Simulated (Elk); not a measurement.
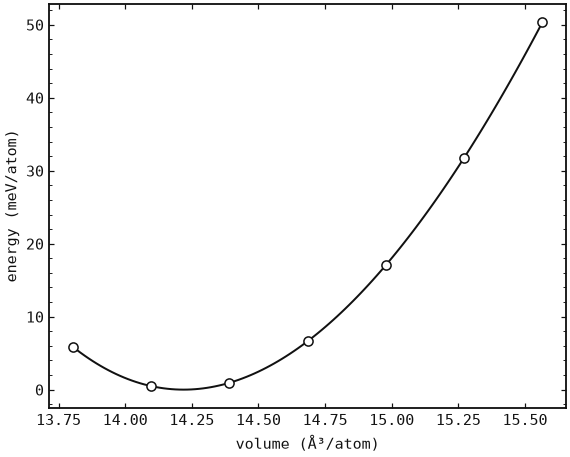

The figure shows the energy against volume.

How it was computed, with Elk 11.2.3 (patched build): all-electron LAPW DFT, no spin polarisation; energies at scaled volumes of the given cell, shape and fractions fixed, counted from the fit's minimum, third-order Birch-Murnaghan fit. Level: PBEsol.

For which of these solids was it computed?
A. TiSi, Amm2 (No. 38)
B. NaI, Fm-3m (No. 225)
C. Au, Cmcm (No. 63)

Answer. A, TiSi: energy from 0.49 meV/atom to 50.36 meV/atom, V0 14.22 Å³/atom, B0 147 GPa. The others give: NaI, energy from 0.14 meV/atom to 13.08 meV/atom, V0 32.83 Å³/atom, B0 17 GPa; Au, energy from 0.47 meV/atom to 68.97 meV/atom, V0 17.07 Å³/atom, B0 172 GPa.

For Au, limits of the calculation: spin-orbit coupling left out, heavy elements; the atomic fractions, and in a volume scan the shape, are frozen while scaling, which makes layered, chain and framework solids too stiff.

For TiSi, limits of the calculation: the atomic fractions, and in a volume scan the shape, are frozen while scaling, which makes layered, chain and framework solids too stiff.

Run times: 3 timed runs behind this (PBEsol single point; inputs of 2 atoms) needed 3.3 to 55 min of wall time each, on 2 to 4 threads of AMD EPYC 7R13 (Zen 3) or Arm Neoverse V1. Launch command of the longest: `OMP_NUM_THREADS=2 elk`. The hosts were shared with other jobs.
